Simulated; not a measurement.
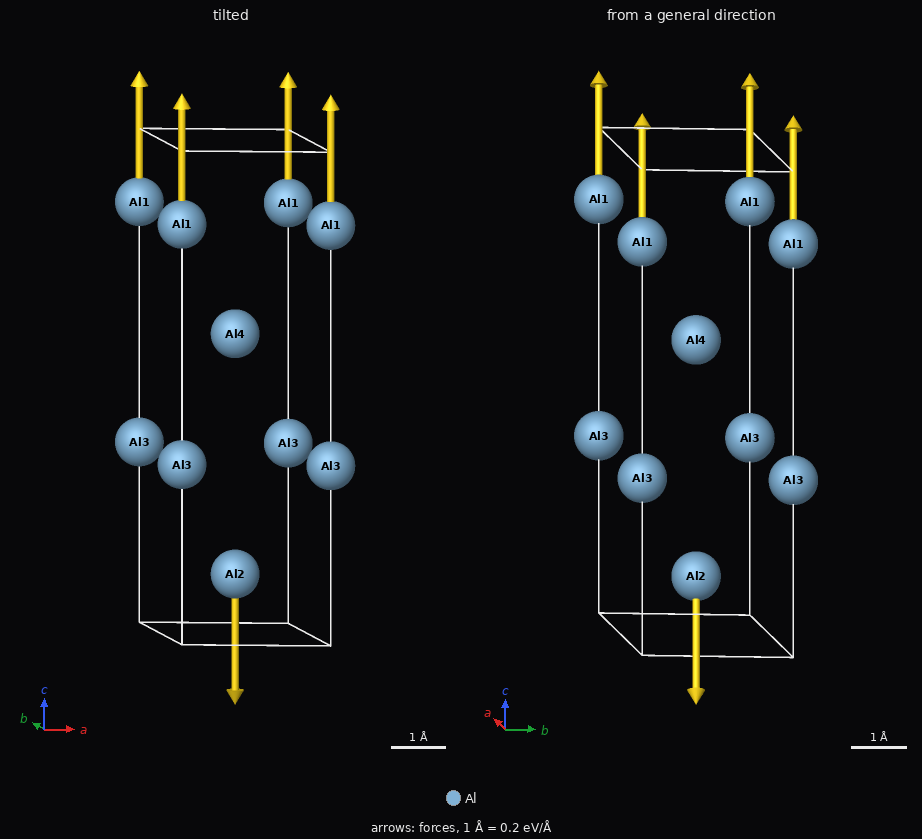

Crystal structure, spheres-only style, seen slightly off an axis and from a general direction. The frame is the simulation cell; atoms at its boundary are shown with their periodic copies. The arrows are the computed forces on the atoms.

System: Al. Calculation details: unnamed code, DFT PBEsol, scalar-relativistic, plane waves, PAW; a cutoff energy of 420 eV, a 22×22×7 grid in reciprocal space, Gaussian smearing of 0.15 eV, no spin polarisation.

**Would an optimiser stop at this geometry?**

No. The atoms still feel forces of up to about 0.41 eV/Å, far above a usual threshold of 0.01 to 0.03 eV/Å.

**Where is the maximum force, and how large is it?**

Al1 and Al2, about 0.41 eV/Å.

The cell started as a structure listed in the Materials Project. The crystal was then opened or pressed together across a cut. It went into a calculation with the program.

The PBEsol single point behind this (4 atoms in its input) took 5.1 s of wall time on 2 threads of AMD EPYC 9R45 (Zen 5), with a peak memory of 0.81 GiB. The host was shared, so the time is rough. The program was a development build.
